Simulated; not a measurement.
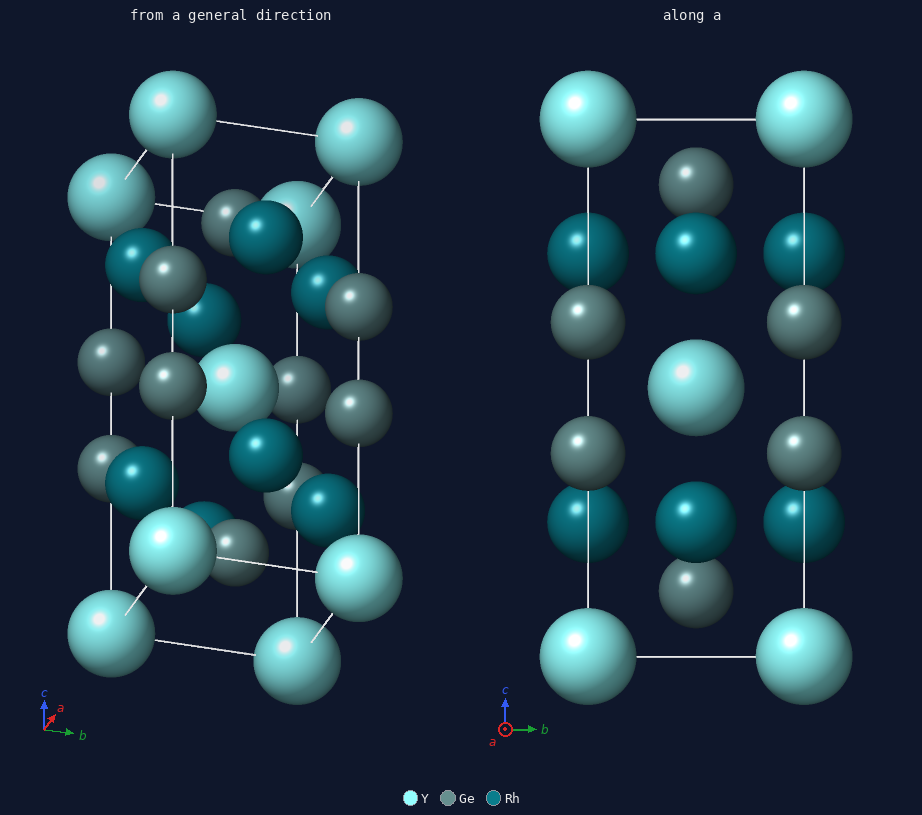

The figure gives a spheres-only picture of the atoms, viewed from a general direction and along the a axis. The frame is the conventional unit cell; atoms at its boundary are shown with their periodic copies.

Lattice: a = 4.10 Å, b = 4.10 Å, c = 10.21 Å, α = 90.00°, β = 90.00°, γ = 90.00°.

The composition is YGe2Rh2.

Q: Lattice type?

A: Body-centred tetragonal.

Q: Determine the space group.

A: I4/mmm (No. 139), with Y on 2a, Ge on 4e and Rh on 4d.

Q: Name the structure type.

A: ThCr₂Si₂ type.

The initial geometry was a structure as deposited in the Crystallography Open Database. Earlier steps of the study, as a rule a relaxation of our own, may have changed the cell and positions, so they can lie some per cent off the listed ones. An electronic-structure calculation with the program was run on it.

Cost: a run of the PBEsol single point behind this (5 atoms in its input) took 6.8 s of wall time on one thread of Arm Neoverse V2, with a peak memory of 0.4 GiB. The host was shared, so the time is rough. The program was a development build.
